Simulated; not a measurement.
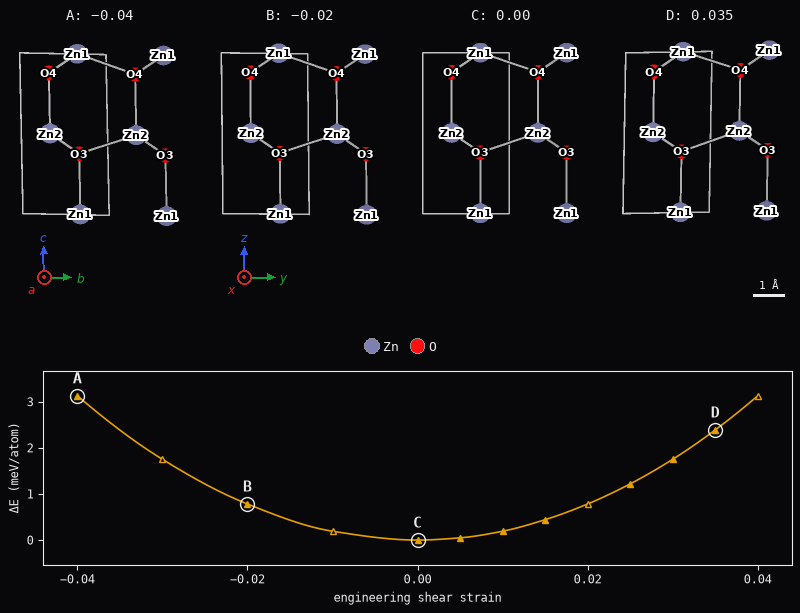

Crystalline ZnO (P6_3mc): the cell is strained in shear in the yz plane, with the atoms kept at their fractional coordinates. x, y and z are the Cartesian axes of the input. The lettered frames are marked on the plot. Hollow markers are points alike by symmetry, not computed again. Style: ball-and-stick. Shown: the cell of the calculation, repeated 3 × 2 × 1 with one cell outlined, along the a axis.

Level of theory: DFT PBE, scalar-relativistic, plane waves, PAW. (plane-wave cutoff 420 eV; k-point mesh 12 × 12 × 6; occupations gaussian; smearing width 0.05 eV; no spin polarisation). Energies (free energies at the smearing named) are counted from the relaxed crystal.

**What does the scan show?**

Of the computed points the lowest is at the strain 0.00, 0.00 meV/atom. The curvature at zero strain, (1/V) d²E/dε², is about 50 GPa; it is C₄₄ with clamped ions. The distortion takes the space group from P6_3mc to Cm. At the strain −0.04 the cell of the drawing goes c 5.293 → 5.294 Å, α 90.0° → 92.0°.

The computed points:

| engineering shear strain | ΔE (meV/atom) |
| --- | --- |
| −0.040 | 3.13 |
| −0.030 | 1.75 |
| −0.020 | 0.78 |
| −0.010 | 0.19 |
| 0.000 | 0.00 |
| 0.005 | 0.05 |
| 0.010 | 0.19 |
| 0.015 | 0.44 |
| 0.020 | 0.78 |
| 0.025 | 1.22 |
| 0.030 | 1.75 |
| 0.035 | 2.39 |
| 0.040 | 3.13 |

Points that are alike by symmetry were computed once.

Time and hardware: 9 of the runs behind this (PBE single point; inputs of 4 atoms) needed 5.9 to 20 s of wall time each (median 17 s), on one thread of Intel Xeon Platinum 8488C (Sapphire Rapids). Launch command: `dft run input.yaml --threads 1 --pin off --max-ram 2560MiB --backend cpu --events-out ev --progress --plain --runs-dir out`. The hosts were shared, and the program was a development build.
